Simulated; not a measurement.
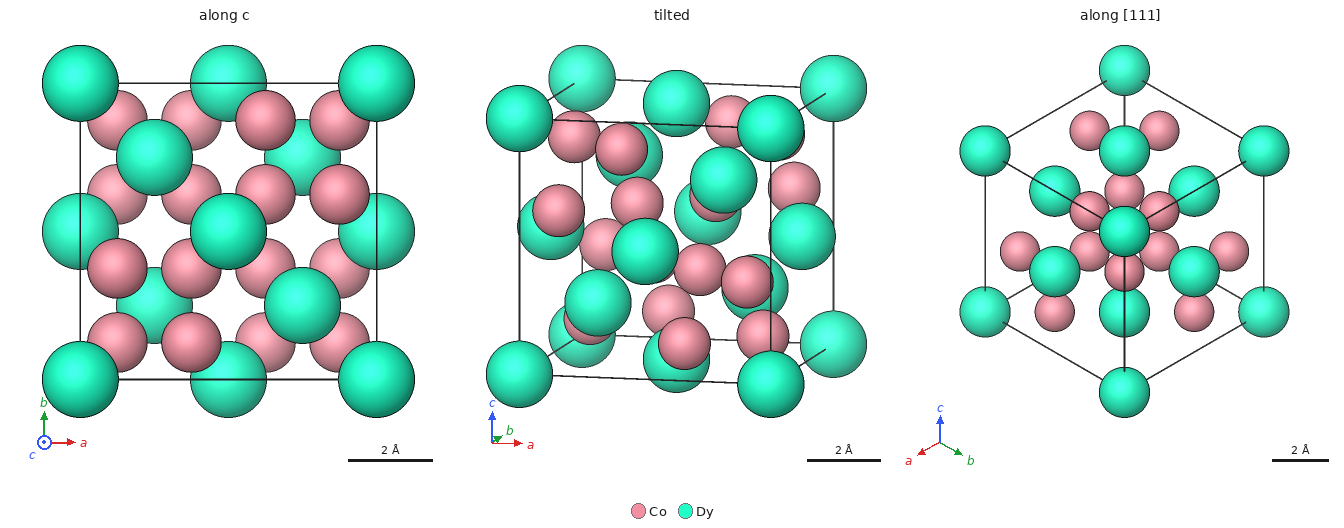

Crystal structure, spheres-only style, seen along the c axis, slightly off an axis and along [111]. The parallelepiped is the conventional unit cell.

Cell dimensions are a = 7.119 Å, b = 7.119 Å, c = 7.119 Å, α = 90.00°, β = 90.00°, γ = 90.00°.

Q: What ratio of elements does the structure have?

A: DyCo$_{2}$. The cell holds 8 Dy, 16 Co, counting shared atoms by their share.

Q: State the lattice type.

A: Face-centred cubic.

Q: Which textbook structure type do you recognise?

A: Cubic Laves phase (C15, MgCu₂ type).

About the cell: it is a structure as deposited in the Crystallography Open Database, scaled to 96.9 % of the listed volume, and it is unrelaxed. It was set up as input for a calculation with the program.

Run time: the run behind this (6 atoms in its input) lasted 9.7 min of wall time on 2 threads (processor not recorded). The program was a development build.
